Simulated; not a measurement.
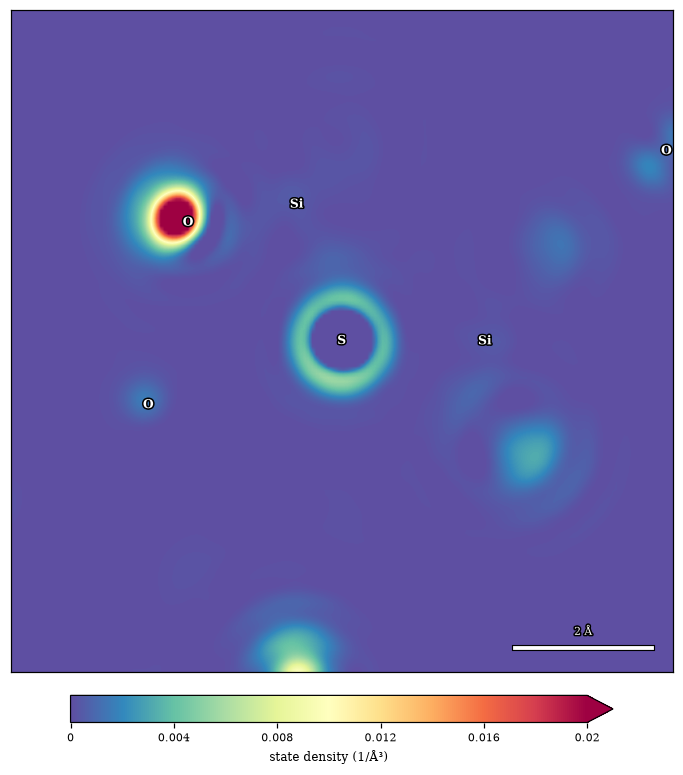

*S on an oxygen site in SiO2 (48-site supercell, relaxed). Density of the Kohn–Sham states between −2.42 and −2.33 eV from the Fermi level (set midway between the highest filled and lowest empty level), scaled to one electron: a map on a plane through the defect site (centre) and two of its neighbours; periodic copies of the defect may show near the edges.*

Host space group Ima2; k mesh 1×2×1, Gaussian smearing of 0.05 eV; spin-polarised. The whole host distorts in the relaxation (its database cell isn't a minimum at this level), so more than the defect changes. The S atom has relaxed 0.9 Å away from where it was put; distances are from its end position. Periodic copies of the defect are only 8.0 Å apart, so its states may overlap. The defect started at one place with small seeded moments; other sites and spin states weren't tried.

Level of theory: DFT PBE, scalar-relativistic, plane waves, PAW.

In a PAW calculation such maps are meaningful between the atoms, not at the nuclei.

Question: Describe this state.

Answer: The summed density of these states is localised: over 95 % of it stands above the even share that like atoms far from the site hold, and about 80 % lies on the three atoms within 2.5 Å of the site, out of 48. The largest shares are on the S atom at the site (80 %).
Shares are sums over atomic cells sized by the Bader volumes.
Projected on a minimal set of atomic orbitals, a measure other than the cells, its character is S 3p (80 %) and O 2p (15 %).
The window holds 2 spin-orbitals, filled.
The perfect supercell's gap on this k mesh is 5.7 eV (semilocal functionals narrow gaps, and a coarse mesh can miss the band edges).

Run times: 15 s (state densities), 7.9 s (perfect supercell) and 3.7 min (neutral defect), on 4 threads of AMD EPYC 7R43 64-Core Processor (Zen 3) (shared host).
